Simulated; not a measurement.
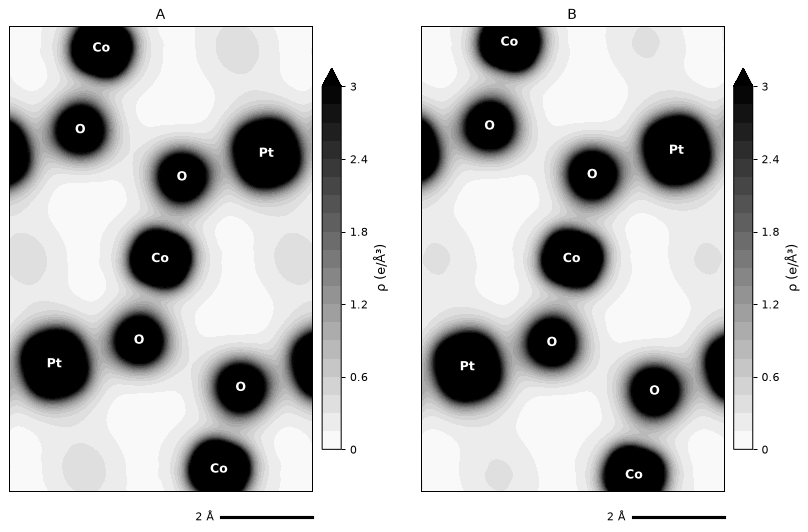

CoPtO2. The valence charge density (pseudo) of two cells that differ in size and shape, on the (101̄) plane of each (indices in the axes of the calculation cell), at one length scale and on one colour scale: B has 10.1 Å³ an atom and A 9.5.

Space group R-3m; a cell that goes back to a database of computed crystals (as listed there, or changed since), not necessarily the ambient phase; computed without spin polarisation.

The calculation used DFT PBEsol, scalar-relativistic, plane waves, PAW.

Core electrons are frozen (PAW), and the valence fields are smoothed inside the atomic spheres.

The larger cell:

```
CELL_PARAMETERS angstrom
2.85234 0.00000 0.00000
-1.42617 0.82340 5.72191
1.42617 -2.47020 0.00000
ATOMIC_POSITIONS crystal
Co 0.50000 0.50000 0.50000
Pt 0.00000 0.00000 0.00000
O 0.88776 0.66329 0.88776
O 0.11224 0.33671 0.11224
```

The smaller cell: a = 2.768 Å, b = 5.941 Å, c = 2.768 Å, α = 103.47°, β = 60.00°, γ = 103.47°.

Question: What does the compression do to the bonding and the properties?

Answer: From the larger cell to the smaller, the shortest Pt–O contact goes from 1.93 to 1.93 Å; Co–O goes from 1.89 to 1.85 Å, and the density at its midpoint from 0.76 to 0.84 e/Å³; the pressure goes from 3.9 to 21 GPa.

Cost: two timed runs behind this (PBEsol single point; inputs of 4 atoms) took 11 s of wall time each, on 2 threads of Intel Xeon 6975P-C (Granite Rapids). Launch command: `dft run input.yaml --threads 2 --pin off --max-ram 5120MiB --backend cpu --events-out ev --progress --plain --runs-dir out`. The hosts were shared, and the program was a development build.
